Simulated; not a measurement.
Mo2N, space group I4_1/amd:1 (No. 141), a = 4.267 Å, b = 4.267 Å, c = 8.127 Å, α = 90.00°, β = 90.00°, γ = 90.00°

```tsv
site	Wyckoff	x	y	z
Mo	8e	0.5000	0.5000	0.7602
N	4a	0.0000	0.0000	0.0000
```

Origin: the geometry relaxed (final pressure about -5.2 GPa) with DFT, PAW plane waves, pbe.

Describe the coordination of Mo.

Answer. MoN3: an essentially ideal T shape (coordination number 3, S = 0.06; next best trigonal plane, S = 11.0). Bonds: 1 × Mo–N 2.11 Å and 2 × Mo–N 2.14 Å. The next neighbour, not counted, lies at 2.83 Å.

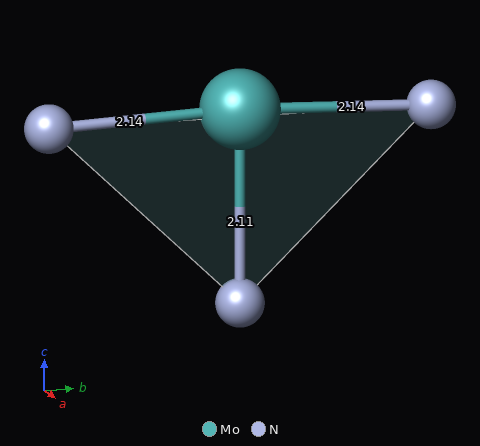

The polyhedron about Mo. Shape measures S are computed against regular polyhedra or, for capped shapes, the nearer of the equal-edge and equal-bond forms.

Timing: the run behind this (6 atoms in its input) took 46 s on 2 threads (processor not recorded). The program was a development build.
